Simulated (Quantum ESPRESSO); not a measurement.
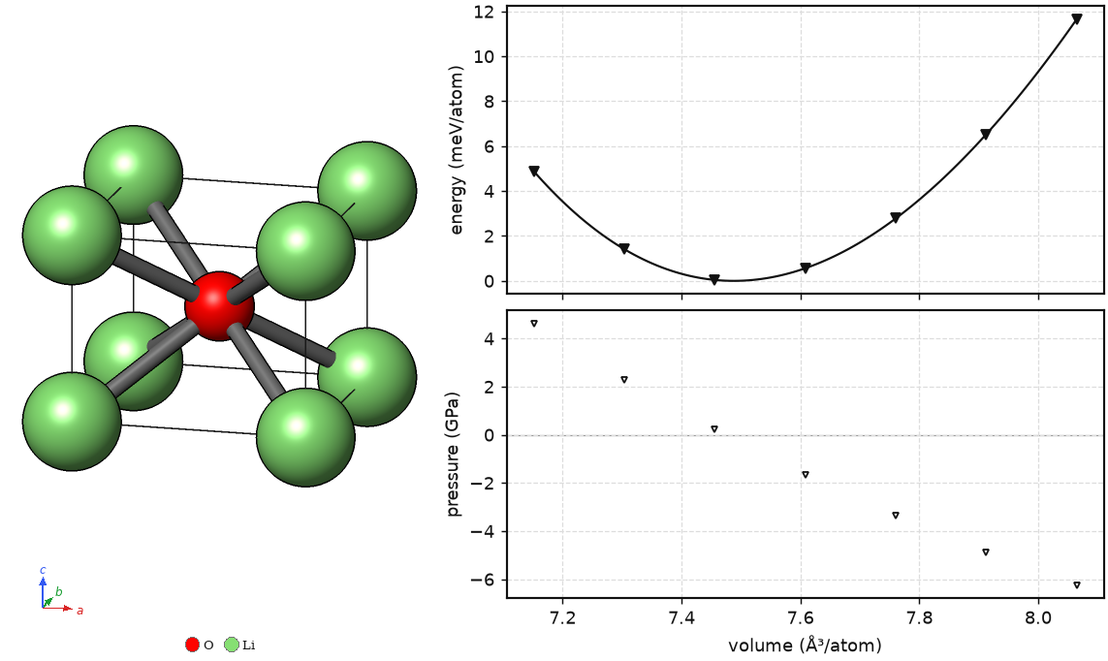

Caption: Energy and pressure against volume for LiO, space group P4/mmm (No. 123). The conventional cell is drawn beside the plot.

A third-order Birch–Murnaghan fit gives V0 = 7.49 Å³/atom, B0 = 95.6 GPa and B′ = 4.2. The energy is 4.88 meV/atom at volume 7.1516 Å³/atom and 11.65 meV/atom at 8.0646 Å³/atom; the lowest computed point is at volume 7.4560 Å³/atom (0.04 meV/atom). The pressure falls from 4.62 GPa at volume 7.1516 Å³/atom to −6.25 GPa at 8.0646 Å³/atom, and changes sign near 7.47 Å³/atom.

How it was computed, with Quantum ESPRESSO 7.5: plane-wave DFT, no spin polarisation; energies at scaled volumes of the given cell, shape and fractions fixed, counted from the fit's minimum, third-order Birch-Murnaghan fit. Level: PBE.

- k mesh: 10×10×12
- occupations: Fermi–Dirac
- smearing width: 0.05 eV
- potentials: SSSP 1.3 efficiency PBE
- wave cutoff: 748.3 eV
- density cutoff: 5987 eV

Cell as given: a = 2.672 Å, b = 2.672 Å, c = 2.132 Å, α = 90.00°, β = 90.00°, γ = 90.00°; 2 atoms.

Keep in mind: the atomic fractions, and in a volume scan the shape, are frozen while scaling, which makes layered, chain and framework solids too stiff.

Run time: a run of the PBE equation of state behind this (2 atoms in its input) took 72 s on one thread of Arm Neoverse V2. The command was `OMP_NUM_THREADS=1 pw.x -in pw.in > pw.out`. The host was shared with other jobs, which can slow a run.
